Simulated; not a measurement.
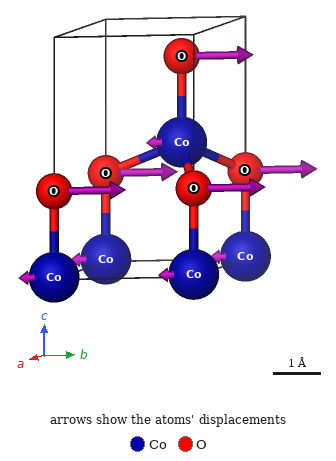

One vibrational mode of a crystal of CoO at the zone centre. The purple arrows give the relative displacements of the atoms. Style: ball-and-stick. Shown: the cell of the calculation, slightly off an axis.

Method: DFT PBEsol, scalar-relativistic, plane waves, PAW. (plane-wave cutoff 420 eV; k-point mesh 18 × 18 × 8; occupations gaussian; smearing width 0.2 eV; collinear spin)

The frequencies depend somewhat on the k-mesh and the smearing.

### Give the symmetry, activity and frequency of this mode.

This is the E₁ mode (doubly degenerate; one member of the set is drawn) at 41.8 meV, optical level 3 of 6, counted from below, infrared- and Raman-active by symmetry. The O sublattice moves against the Co sublattice, along b; it stretches the Co–O bonds (1.92 Å); the kinetic energy is shared as O 79 %, Co 21 %. In this calculation the crystal has no gap, so free carriers would screen its infrared response.

Time and hardware: the PBEsol phonon run behind this took 40 min on 4 threads of Intel Xeon 6975P-C (Granite Rapids), with a peak memory of 7.7 GiB. The host was shared, and the program was a development build.
